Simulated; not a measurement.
SrTiO3

Input file:

```
crystal:
  lattice:
    - [3.8287159294, 0.0, 0.0]
    - [0.0, 3.8287159294, 0.0]
    - [0.0, 0.0, 4.0181781609]
  atoms:
    - { symbol: Sr, position: [0.0, 0.0, 0.0] }
    - { symbol: Ti, position: [0.5, 0.5, 0.5] }
    - { symbol: O, position: [0.5, 0.0, 0.5] }
    - { symbol: O, position: [0.5, 0.5, 0.0] }
    - { symbol: O, position: [0.0, 0.5, 0.5] }
basis:
  ecutwfc: 420
kpoints:
  mp_grid: { grid: [8, 8, 8] }
hamiltonian:
  xc: pbe
  hubbard: { sites: [{ species: Ti, l: d, u_eff: 4.0 }] }
scf:
  occupations: { method: gaussian, width: 0.02 }
output:
  forces: true
  stress: true
  eigenvalues: true
  write_density: true
  write_potential: true
  elf: true
  volumetric_format: npy
relax:
  adjacent_minimum: "off"
  f_tol: 0.008
  max_steps: 40
  cell: { stress_tol: 0.015, fix: [a, b, gamma] }
```

Command:

```sh
dft run input.yaml --threads 1 --pin off --max-ram 2560MiB --backend cpu --events-out ev --progress --plain --runs-dir out
```

Below, planes, directions and counts refer to the conventional cell (a = 3.83 Å, b = 3.83 Å, c = 4.03 Å, α = 90.00°, β = 90.00°, γ = 90.00°).

The fields are those of the run's last geometry, not of the input's.

Space group P4/mmm; a structure from a database of computed crystals, not necessarily the ambient phase; changed on purpose from its base cell (biaxial strain in the a-b plane, c and atoms relaxed: -3.0 %); computed pressure about 8 GPa in this cell; computed without spin polarisation; Hubbard U of 4 eV on Ti d only.

All numbers below come from DFT PBE+U, scalar-relativistic, plane waves, PAW.

> What will maps of the valence pseudo-density and electron localisation function show?

Sr–O (2.71 Å): ρ is about 0.17 e/Å³ halfway; the ELF is about 0.05 at the midpoint: a closed-shell, largely ionic contact.
Ti–O (2.02 Å): ρ is about 0.61 e/Å³ halfway; the ELF peaks at about 0.80 in the valence shell of O, 0.6 Å from its nucleus, and is about 0.20 at the midpoint (no shared electron pair shows on this line).

> Does the calculation make it a metal, or give it a gap?

It is gapped, with a Kohn–Sham gap of 2.3 eV at the computed k-points, an upper bound to the gap of this method.

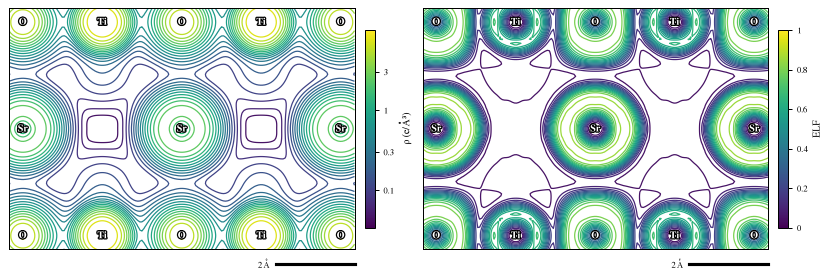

Computed valence pseudo-density and electron localisation function on the (11̄0) plane of the conventional cell, in this order. 

Core electrons are frozen (PAW), and the valence fields are smoothed inside the atomic spheres.

Run time: a run of the PBE+U cell relaxation behind this (5 atoms in its input) took 51 s of wall time on one thread of Arm Neoverse V2, with a peak memory of 0.47 GiB. The host was shared, and the program was a development build.
